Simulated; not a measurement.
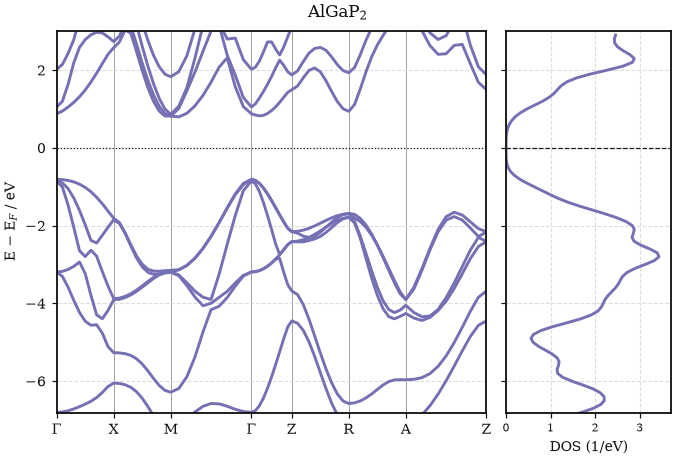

Band structure and density of states of AlGaP₂, space group P-4m2, 4 atoms in the cell (a = 3.865 Å, c = 5.456 Å (tetragonal axes)). Level of theory: PBE, all-electron LAPW, no spin polarisation, no spin-orbit coupling, 7×7×5 k mesh, Fermi-Dirac smearing of 0.05 eV. Energies are counted from the Fermi level. The path runs straight from each named point to the next. The DOS curve is built from the levels of the k mesh with Gaussians 0.55 eV wide, which also blur the band edges; ripples of that width can come from the mesh.

A semiconductor. The gap along this path is 1.61 eV and indirect, from the valence-band top at Γ to the conduction-band bottom between M and Γ; the smallest direct gap is 1.68 eV, between Γ and Z. At M the lowest conduction band lies only 0.02 eV higher. Two bands meet at the valence-band top at Γ: it is doubly degenerate (spin aside). The next level lies only 0.04 eV lower. The direct gaps are 4.39 eV at X, 3.65 eV at Z and 3.97 eV at M.

LDA, GGA and most meta-GGA functionals understate gaps. The cell comes from a database of computed structures, and whether it is the stable form of this composition wasn't checked.

The PBE band structure behind this (4 atoms in its input) needed 21 s (wall time) on 2 threads of Arm Neoverse V2, with a peak memory of 0.36 GiB. Command: `dft run input.yaml --threads 2 --pin off --max-ram 6144MiB --backend cpu --events-out ev --progress --plain --runs-dir out`. The host was shared with other jobs. The program was a development build.
